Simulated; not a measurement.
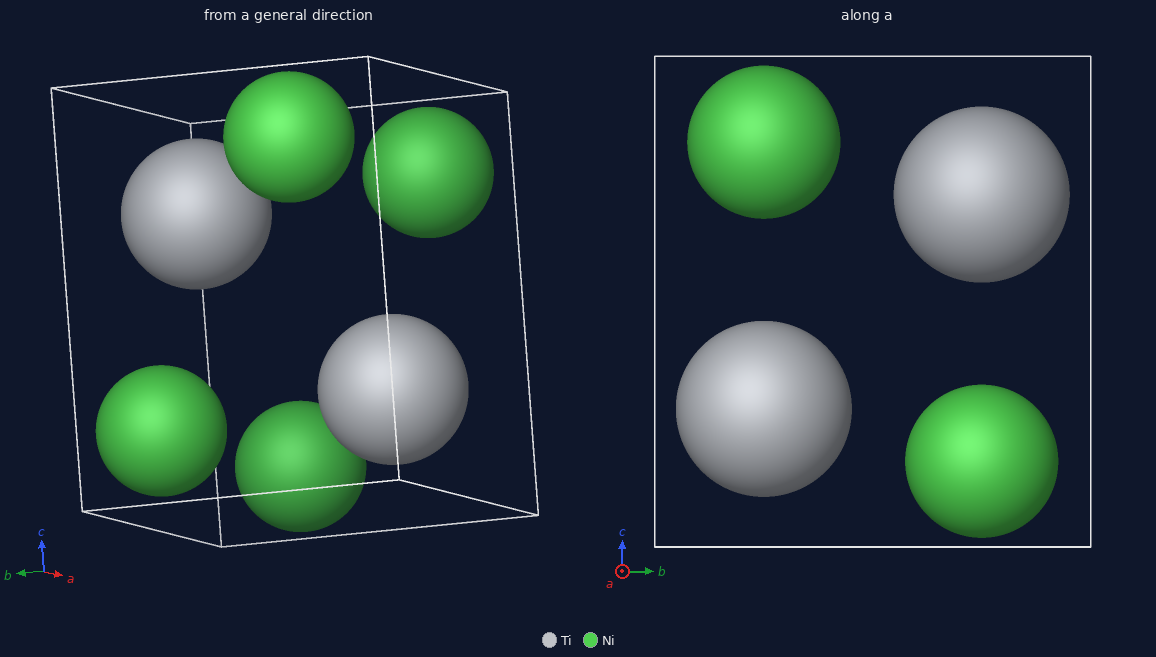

We look at a spheres-only model of the crystal from a general direction and along the a axis. The frame is the conventional unit cell; atoms at its boundary are shown with their periodic copies.

The box has a = 2.884 Å, b = 4.106 Å, c = 4.667 Å, α = 90.00°, β = 97.94°, γ = 90.00°.

Determine the stoichiometry.

Answer. TiNi. The cell holds 2 Ti, 2 Ni, counting shared atoms by their share.

Determine the space group.

Answer. P2_1/m (No. 11), with Ti on 2e and Ni on 2e.

Starting structure: a structure as deposited in the Crystallography Open Database. Earlier steps of the study may have refined or changed the cell and positions. It went into a calculation with the program.

The run behind this (4 atoms in its input) took 28 s on 2 threads of Intel Xeon Platinum 8488C (Sapphire Rapids), with a peak memory of 0.73 GiB. The host was shared, so the time is rough. The program was a development build.
